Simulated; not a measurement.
ZrAsRu

Input file:

```
crystal:
  lattice:
    - [6.3883690453, 0.0, 0.0]
    - [-3.1941845226, 5.532489882, 0.0]
    - [0.0, 0.0, 3.8017921513]
  atoms:
    - { symbol: Zr, position: [0.4187703139, 0.4187703139, 0.5] }
    - { symbol: Zr, position: [0.5812296861, 0.0, 0.5] }
    - { symbol: Zr, position: [0.0, 0.5812296861, 0.5] }
    - { symbol: As, position: [0.0, 0.0, 0.5] }
    - { symbol: As, position: [0.6666666667, 0.3333333333, 0.0] }
    - { symbol: As, position: [0.3333333333, 0.6666666667, 0.0] }
    - { symbol: Ru, position: [0.0, 0.2446054511, 0.0] }
    - { symbol: Ru, position: [0.2446054511, 0.0, 0.0] }
    - { symbol: Ru, position: [0.7553945489, 0.7553945489, 0.0] }
basis:
  ecutwfc: 500
kpoints:
  mp_grid: { grid: [6, 6, 10] }
hamiltonian:
  xc: r2scan
scf:
  occupations: { method: gaussian, width: 0.1 }
output:
  forces: true
  stress: true
  eigenvalues: true
  write_density: true
  write_potential: true
  elf: true
  volumetric_format: npy
relax:
  adjacent_minimum: "off"
  f_tol: 0.01
  max_steps: 30
  cell: { stress_tol: 0.1, fix: [volume] }
```

Run with:

```sh
dft run input.yaml --threads 2 --pin off --max-ram 5120MiB --backend cpu --events-out ev --progress --plain --runs-dir out
```

Below, planes, directions and counts refer to the conventional cell (a = 6.39 Å, b = 6.39 Å, c = 3.80 Å, α = 90.00°, β = 90.00°, γ = 120.00°).

Space group P-62m; a structure from a database of computed crystals, not necessarily the ambient phase; changed on purpose from its base cell (volume × 0.91, shape and atoms relaxed); computed pressure about 23 GPa in this cell; computed without spin polarisation.

Method: DFT r2SCAN, scalar-relativistic, plane waves, PAW.

Core electrons are frozen (PAW), and the valence fields are smoothed inside the atomic spheres.

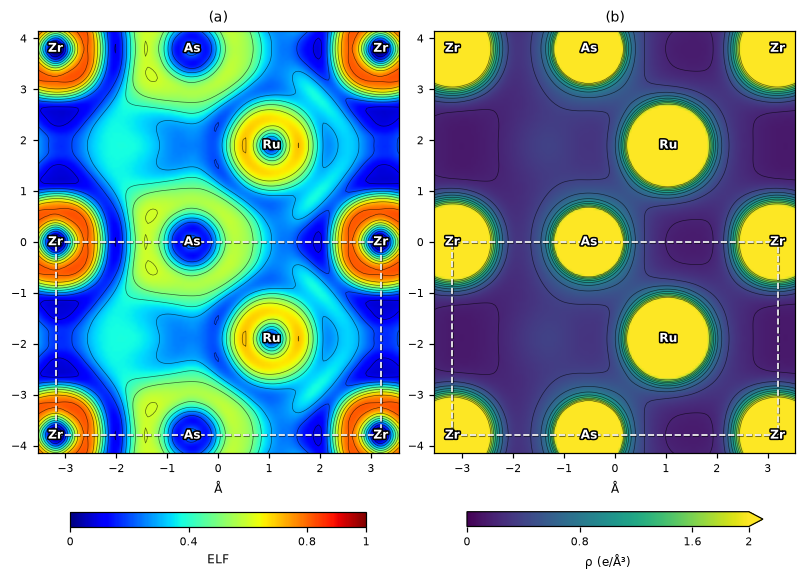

Figure 1. (a) electron localisation function; (b) valence electron density on the (010) plane of the conventional cell.

**Read the bonding off the picture.**

The plane passes through Zr, As and Ru nuclei.
As–Ru (2.46 Å): ρ at the midpoint is about 0.53 e/Å³; the ELF is about 0.35 at the midpoint.
Zr–As (2.68 Å): ρ is about 0.31 e/Å³ halfway; the ELF is about 0.25 at the midpoint.
Zr–Ru (2.87 Å): the density is about 0.32 e/Å³ at the midpoint; the ELF is about 0.35 at the midpoint.
Between the atoms the lowest density in this plane is 0.13 e/Å³.
The features right at Zr and Ru lie inside the PAW spheres, where the map follows smoothed inner orbitals and isn't to be read closely.

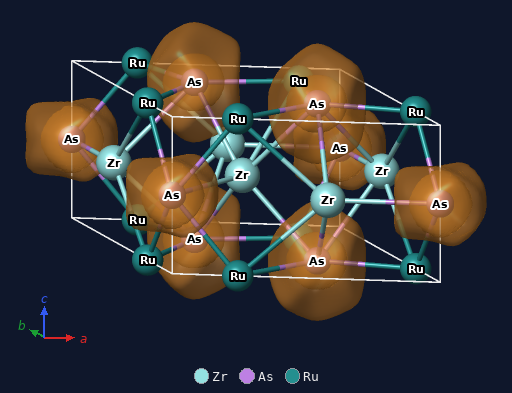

Figure 2. Isosurface of the electron localisation function at 0.55 (orange), seen slightly off an axis. Core shells and regions of very low density are left out. Sticks mark near contacts.

**What do the ELF domains correspond to?**

The surface consists of three regions wrapped around As (the valence shell of each), counted in one cell of 9 atoms. Any copies at cell faces, edges or corners count once.

**Does the calculation give a band gap?**

It has no gap at the Fermi level at this level of theory.

The r2SCAN fixed-volume relaxation behind this (9 atoms in its input) needed 3.2 min on 2 threads of Intel Xeon at 2.7 GHz, with a peak memory of 0.97 GiB. The host was shared, so the time is rough. The program was a development build.
